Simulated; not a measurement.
# Al3Cu: what the fields show

```
CELL_PARAMETERS angstrom
3.92861 0.00000 0.00000
0.00000 0.00000 -3.92861
0.00000 3.92861 0.00000
ATOMIC_POSITIONS crystal
Al 0.95218 0.50000 0.48282
Al 0.46564 0.50000 0.97609
Al 0.46564 0.00000 0.48282
Cu 0.04948 0.00000 0.02474
```

Space group Pm; a point of a scan over the structure, not its minimum; a structure from a database of computed crystals, not necessarily the ambient phase; not relaxed (largest force 0.9 eV/Å); computed pressure about 2 GPa in this cell; computed without spin polarisation; PAW files of the earlier set (soft_1).

These are results of an electronic-structure code, DFT PBE, scalar-relativistic, plane waves, PAW, not measurements.

The density is the valence pseudo-density of a PAW calculation; it isn't the true density close to the nuclei.

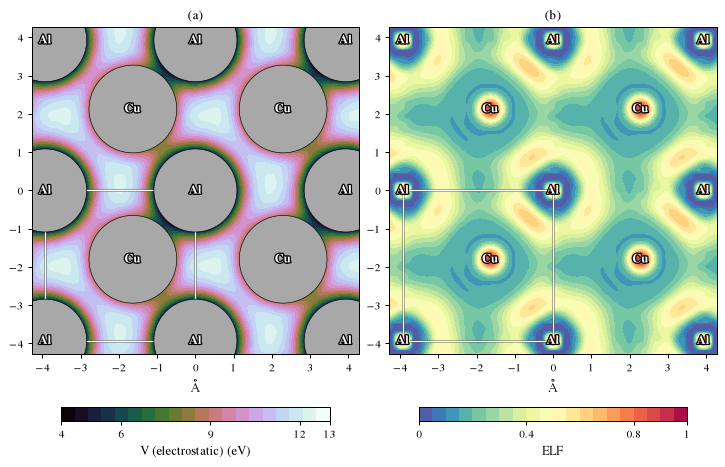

Figure 1. (a) electrostatic potential energy of an electron; (b) ELF on the (010) plane of the conventional cell. Grey discs cover the atomic cores in the potential map.

> What do the fields say about this system?

- The plane passes through Al and Cu nuclei.
- Al–Cu (2.43 Å): the ELF peaks at about 0.65 between the atoms.
- Al–Cu (2.68 Å): the ELF is about 0.45 at the midpoint.
- The features right at Cu lie inside the PAW spheres, where the map follows smoothed inner orbitals and isn't to be read closely.
- Outside the cores the potential energy rises away from the atoms and is highest about 1.8 Å from the nearest atoms; its zero is arbitrary.

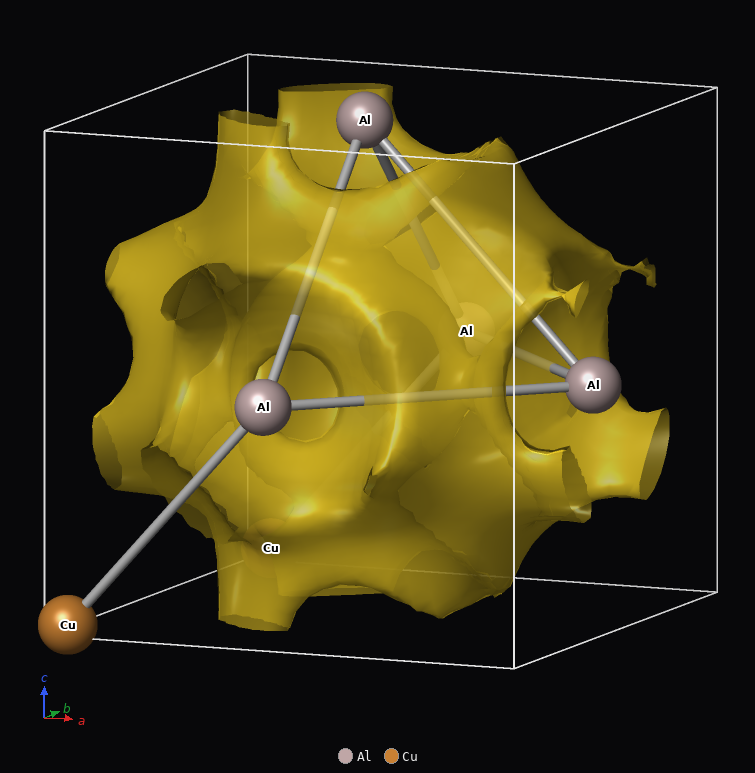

Figure 2. Isosurface of the ELF at 0.55 (yellow), seen slightly off an axis. Core shells and regions of very low density are left out. Sticks mark near contacts.

> Identify the bonds, lone pairs and shells in this picture.

The ELF exceeds this value in one network that runs through the whole crystal, counted in one cell of 4 atoms. Any copies at cell faces, edges or corners count once.


 Al–Al (2.72 Å): the ELF peaks at about 0.75 between the atoms.

> Does the calculation make it a metal, or give it a gap?

It has no gap at the Fermi level at this level of theory.

Timing: the PBE single point behind this (4 atoms in its input) took 64 s (wall time) on 2 threads of Arm Neoverse N1, with a peak memory of 0.69 GiB. Command: `dft run input.yaml --threads 2 --pin off --max-ram 4096MiB --backend cpu --events-out ev --progress --plain --runs-dir out`. The host was shared, so the time is rough. The program was a development build.
